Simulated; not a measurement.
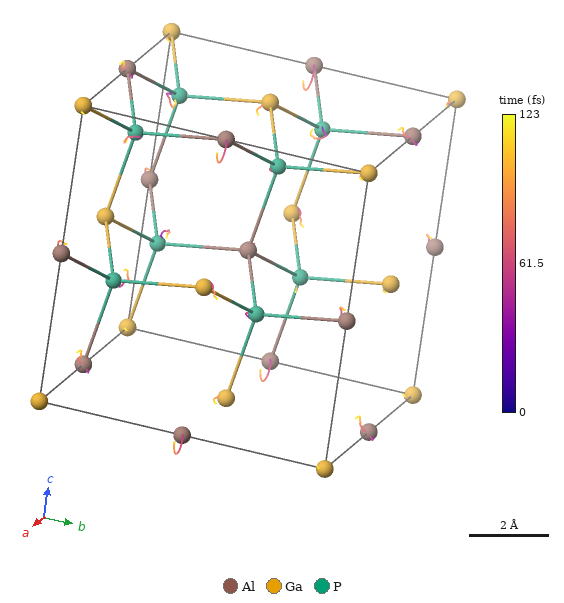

Molecular dynamics of a 16-atom cell of AlGaP2 (set up in P-4m2), 123 fs long. Lines trace each atom's path, coloured by time; spheres stand at the starting positions. Seen slightly off an axis in the simulation cell.

The calculation used DFT PBEsol, scalar-relativistic, plane waves, PAW. Settings: plane-wave cutoff 420 eV; k-point mesh 2 × 2 × 2; Fermi-Dirac smearing 0.155 eV; volume 1.06 times that of the reference cell; Langevin thermostat and barostat (NPT); set temperature 1800 K; time step 3 fs; friction 0.05 per fs; target pressure 10 GPa.

> How do the atoms move?

In the second half of the run the atoms are, in the root-mean-square, this far from where they began (common drift taken out): Al 0.40 Å, P 0.33 Å, Ga 0.32 Å. The run lasts only 123 fs, too short to tell vibration from diffusion. Over the second half the temperature averages 1728 K (spread ±330 K). The potential energy still changes at the end, so equilibrium isn't shown. The potential energy in the second half lies on average 203 meV per atom above the first frame. The mean pressure there is 1.0 GPa. The volume ends −7.3 % from the start.

The run took about 15 core-minutes on a shared host.
